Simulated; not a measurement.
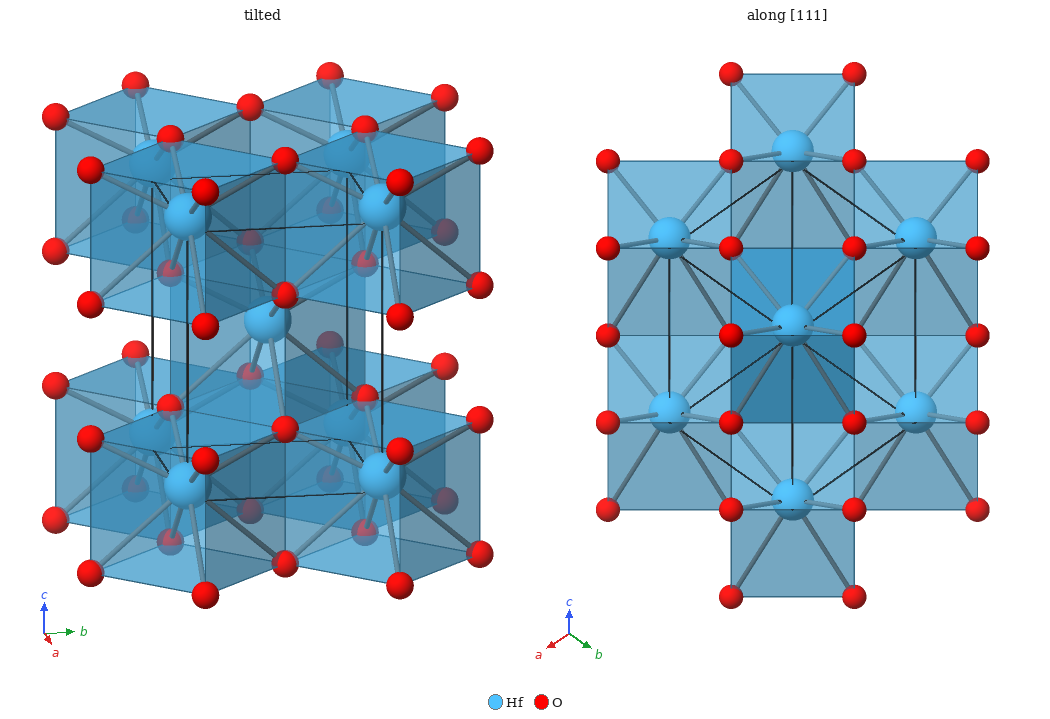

Drawn in the polyhedral manner and seen slightly off an axis and along [111]. Lines trace the edges of the conventional unit cell. A few atoms beyond the faces are included. Cell: a = 3.617 Å, b = 3.617 Å, c = 5.115 Å, α = 90.00°, β = 90.00°, γ = 90.00°.

Describe the arrangement of the atoms.

- The formula is HfO2.
- The structure has I4mm (No. 107) symmetry and a body-centred tetragonal lattice.
- It has 6 atoms to the cell (2 Hf, 4 O).
- The polyhedra are HfO8 cubes; they share edges.
- Each Hf atom is coordinated by eight O in a distorted cubic arrangement at about 2.1 to 2.4 Å. Each O has four Hf in a distorted tetrahedral arrangement at about 2.1 to 2.4 Å. Not all metal-metal contacts are counted.
- The bonds build a three-dimensional framework.

The cell started as a structure as deposited in the Crystallography Open Database. The cell was then strained or its atoms displaced on purpose. A calculation with the program used it as input.

At this level of theory the cell isn't at rest (force components up to 2.1 eV/Å), so its distances can differ from those at equilibrium, the more so the softer the solid.

The r2SCAN single point behind this (3 atoms in its input) took 15 s of wall time on one thread of Intel Xeon at 2.5 GHz (Skylake/Cascade Lake), with a peak memory of 0.46 GiB. Command: `dft run input.yaml --threads 1 --pin off --max-ram 2560MiB --backend cpu --events-out ev --progress --plain --runs-dir out`. The host was shared, and the program was a development build.
